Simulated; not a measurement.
**A point defect in HfS3: densities and their changes**

Supercell: a = 10.54 Å, b = 11.65 Å, c = 12.54 Å, α = 105.56°, β = 96.27°, γ = 111.39°.

Computed with an electronic-structure code, DFT PBE, scalar-relativistic, plane waves, PAW.

Core electrons are frozen (PAW), so the maps are meaningful between the atoms, not at the nuclei.

### 1. The defect

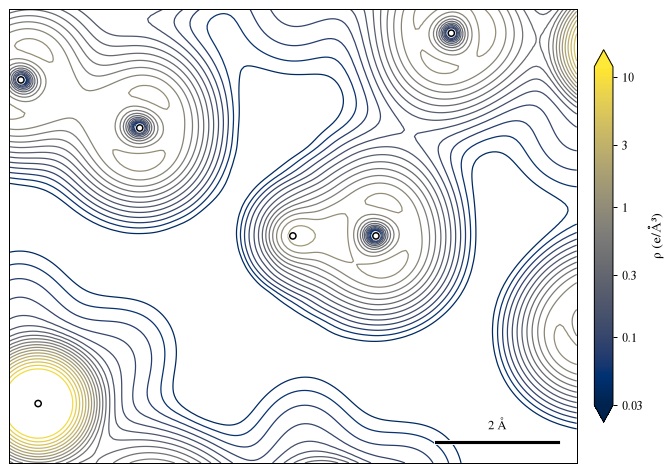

A point defect in HfS3, in a 64-site supercell (relaxed): valence pseudo-density, on a plane through the defect site (centre) and two of its neighbours; periodic copies of the defect may show near the edges. Circles mark nuclei.

Host space group P2_1/m; k mesh 1×1×1 (Γ alone, too coarse to place levels well against the band edges), Gaussian smearing of 0.05 eV; spin-polarised. The host cell comes from a database of computed structures, not from a measurement. The defect started at one place with small seeded moments; other sites and spin states weren't tried.

Q: Which defect is it: interstitial Li, a hafnium vacancy or H on a sulfur site?

A: H on a sulfur site: the site holds an atom whose density differs from that of its host twins. Counted by group (filled d shells left out), the cell holds 5 valence electrons fewer than the perfect one, and no moment. The electron count is odd, yet no moment remains: both spins share partly filled bands (by smearing, or filled at some k-points only), which isn't shown to be the ground state.

### 2. States near the Fermi level

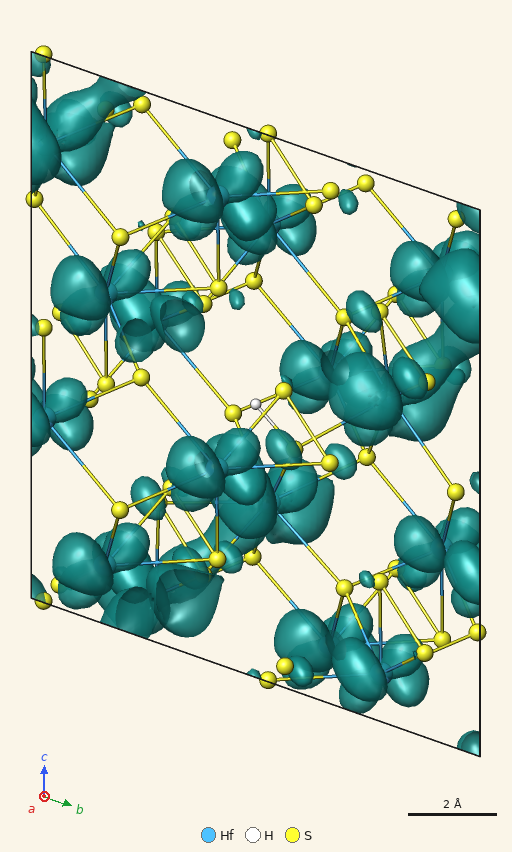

H on a sulfur site in HfS3 (64-site supercell, relaxed). Density of the Kohn–Sham states between −0.03 and +0.03 eV from the Fermi level, scaled to one electron: teal surface at 0.003 1/Å³, in the supercell (defect at the centre) seen along the a axis.

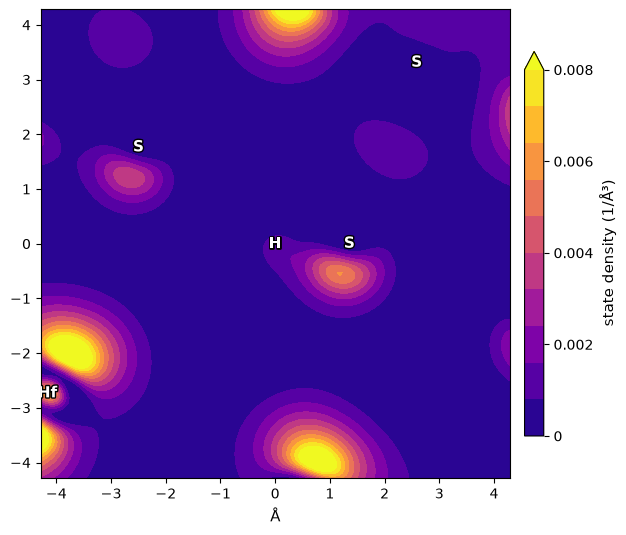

Second picture: a map on a plane through the defect site (centre) and two of its neighbours; periodic copies of the defect may show near the edges.

Q: Describe this state.

A: The summed density of these states is spread over much of the cell: under 10 % lies on the two atoms within 1.6 Å of the site, out of 64.
- Shares are sums over atomic cells sized by the Bader volumes.
- Projected on a minimal set of atomic orbitals, a measure other than the cells, its character is Hf 5d (75 %), Hf 6s (15 %) and S 3p (10 %).
- The window holds 2 spin-orbitals, partly filled.
- The perfect supercell's gap on this k mesh is 1.2 eV (semilocal functionals narrow gaps, and a coarse mesh can miss the band edges).
- The defect cell has no gap at its Fermi level, and these states belong to a host band.

### 3. Changing the charge

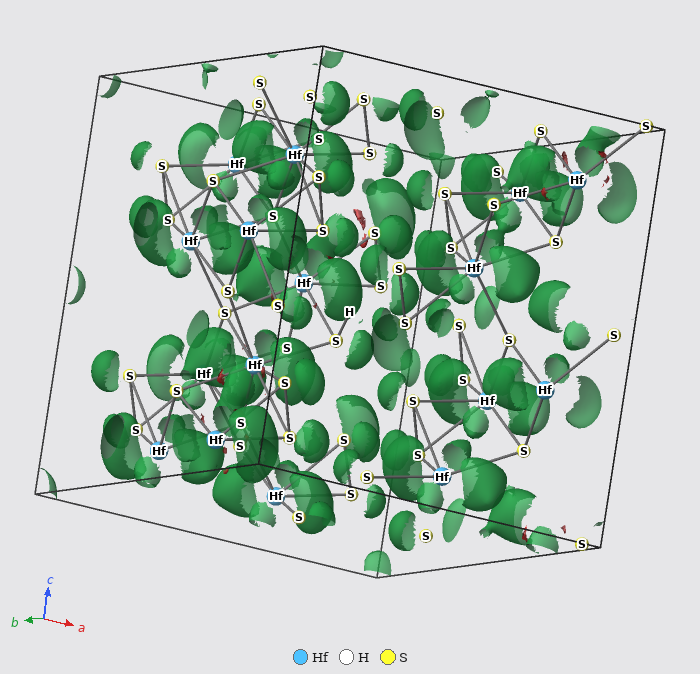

H on a sulfur site in HfS3 (64-site supercell, charge −1 at the neutral defect's positions). Change of density from the neutral defect, for each electron added, positive where density is gained: green surfaces at +0.002 and red ones at −0.002 1/Å³, in the supercell (defect at the centre) seen at an oblique angle (the regions close to the nuclei are left out). Cores are masked to 1.0 Å (Hf), 0.4 Å (H) and 0.7 Å (S).

Host space group P2_1/m; k mesh 1×1×1 (Γ alone, too coarse to place levels well against the band edges), Gaussian smearing of 0.05 eV; spin-polarised; the charge is compensated by a uniform background, with no correction for the cell's size. The H atom has relaxed 0.6 Å away from where it was put; distances are from its end position. The host cell comes from a database of computed structures, not from a measurement. The defect started at one place with small seeded moments; other sites and spin states weren't tried.

Q: Where does the charge come from or go?

A: The map is the change of the whole density, so it holds the host's screening as well as the carrier: under 10 % of it stands above the even share that like atoms far from the site hold, and under 10 % lies on the two atoms within 1.6 Å of the site, out of 64. Shares are sums over atomic cells sized by the Bader volumes. The moment goes from 0.1 to 0.0 μB. The neutral cell has no gap at its Fermi level: its highest electrons sit in a partly filled band, so moments needn't be whole; PBE's narrow gaps, its spreading of carriers and the small cell can add to this.

Run times: 2.2 min (neutral defect), 7.2 s (perfect supercell), 34 s (state densities) and 2.3 min (charged defect), on 8 threads of Arm Neoverse V2, with other jobs on the host.
